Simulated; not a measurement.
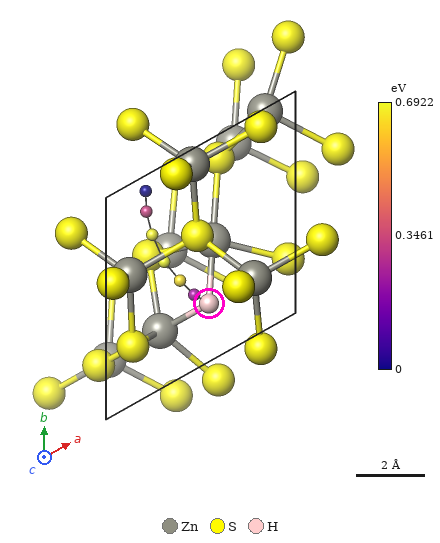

A search for the minimum-energy path of a defect cell of composition Zn9HS9 (cell charge −1) (19 atoms in the cell) by the nudged elastic band. Images are numbered from 0 (start) to 6 (end). The start is drawn whole; smaller spheres mark the moving atoms (H) in the later images, joined by lines and coloured by the energy of the image relative to the start. The picture is a ball-and-stick view of the reduced simulation cell (origin moved), seen along the c axis. The moving atom is ringed, with any periodic copies. Lengths and directions refer to the drawn axes. Bonds to atoms that aren't drawn are left out.

Method: DFT PBE, scalar-relativistic, plane waves, PAW.

Input
```yaml
crystal:
  lattice:
    - [0.0, -6.6618213961, 0.0]
    - [5.7693065645, -3.3309106981, 0.0]
    - [0.0, -2.220607132, 9.4492875731]
  atoms:
    - { symbol: Zn, position: [0.6072714546, 0.7244917409, 0.9997744449] }
    - { symbol: Zn, position: [0.3317663715, 0.274966771, 1.0000209943] }
    - { symbol: Zn, position: [0.0532803656, 2.67969e-05, 0.9987905503] }
    - { symbol: Zn, position: [0.4420649853, 0.6608698314, 0.6683819089] }
    - { symbol: Zn, position: [0.102905623, 0.3392511064, 0.6682148522] }
    - { symbol: Zn, position: [0.7811723579, 3.6862e-05, 0.6675320576] }
    - { symbol: Zn, position: [0.2221875424, 0.670264073, 0.3289104862] }
    - { symbol: Zn, position: [0.8923877265, 0.3297587697, 0.3289366405] }
    - { symbol: Zn, position: [0.5495929495, 0.9999729684, 0.3367048093] }
    - { symbol: S, position: [0.5854182372, 0.6649936549, 0.2504573424] }
    - { symbol: S, position: [0.250374062, 0.334986059, 0.2505844267] }
    - { symbol: S, position: [0.9096451525, -2.2835e-06, 0.2501435476] }
    - { symbol: S, position: [0.139283301, 0.6669137159, 0.5770113364] }
    - { symbol: S, position: [0.8060552946, 0.333202414, 0.5770236084] }
    - { symbol: S, position: [0.4683217459, 1.0000022835, 0.588058935] }
    - { symbol: S, position: [0.3611877486, 0.63114585, 0.9107061572] }
    - { symbol: S, position: [-0.0075751882, 0.3688328366, 0.9105374508] }
    - { symbol: S, position: [0.729767508, -8.40985e-05, 0.909756636] }
    - { symbol: H, position: [0.3112380457, 8.93381e-05, 0.0565032791] }
total_charge: -1
basis:
  ecutwfc: 420
  xc_grid: 2
kpoints:
  mp_grid: { grid: [2, 2, 2], shift: [0.0, 0.0, 0.0] }
hamiltonian:
  xc: pbe
scf:
  occupations: { method: gaussian, width: 0.02 }
output:
  forces: true
neb:
  images: 5
  f_tol: 0.05
  max_iterations: 70
  order_check: false
  final_atoms:
    - { symbol: Zn, position: [0.7199470323, 0.6666934635, 0.9987905503] }
    - { symbol: Zn, position: [0.2739381212, 0.3911584076, 0.9997744449] }
    - { symbol: Zn, position: [-0.0015669618, -0.0583665623, 1.0000209943] }
    - { symbol: Zn, position: [0.4478390246, 0.6667035287, 0.6675320576] }
    - { symbol: Zn, position: [0.108731652, 0.327536498, 0.6683819089] }
    - { symbol: Zn, position: [0.7695722896, 0.005917773, 0.6682148522] }
    - { symbol: Zn, position: [0.2162596162, 0.666639635, 0.3367048093] }
    - { symbol: Zn, position: [0.888854209, 0.3369307396, 0.3289104862] }
    - { symbol: Zn, position: [0.5590543931, 0.9964254364, 0.3289366405] }
    - { symbol: S, position: [0.5763118192, 0.6666643832, 0.2501435476] }
    - { symbol: S, position: [0.2520849039, 0.3316603216, 0.2504573424] }
    - { symbol: S, position: [0.9170407287, 0.0016527257, 0.2505844267] }
    - { symbol: S, position: [0.1349884126, 0.6666689501, 0.588058935] }
    - { symbol: S, position: [0.8059499677, 0.3335803826, 0.5770113364] }
    - { symbol: S, position: [0.4727219613, 0.9998690807, 0.5770236084] }
    - { symbol: S, position: [0.3964341746, 0.6665825682, 0.909756636] }
    - { symbol: S, position: [0.0278544153, 0.2978125167, 0.9107061572] }
    - { symbol: S, position: [0.6590914785, 0.0354995033, 0.9105374508] }
    - { symbol: H, position: [-0.0220952877, 0.6667560047, 0.0565032791] }
```

Run as
```bash
dft run input.yaml --threads 4 --pin off --max-ram 10240MiB --backend cpu --events-out ev --progress --plain --runs-dir out
```

> Describe the path and its energy.

The H atom travels furthest, 3.85 Å from end to end, along [−1 2 0], on a path that bends up to 0.69 Å away from the straight line. At the highest image its nearest neighbour (Zn) is 1.65 Å away, against 1.91 Å at the start, and the surrounding atoms stand up to 0.52 Å off the mean of their end positions. The two ends have the same energy, and the highest point, image 3, lies 0.69 eV above the start. The band converged in 10 iterations. The largest component of the band force went from 18 to 0.041 eV/Å. The climbing image converged on the top of the path. Its curvatures weren't checked.

Limits of the set-up: the periodic images lie only 6.7 Å apart, so the values are limited by the cell's size; the cell is charged, on a uniform background, and energies carry no finite-size correction.

Time and hardware: a run of the PBE path search behind this (19 atoms in its input) needed 2.8 min (wall time) on 4 threads of Intel Xeon 6975P-C (Granite Rapids), with a peak memory of 2.2 GiB. The host was shared, and the program was a development build.
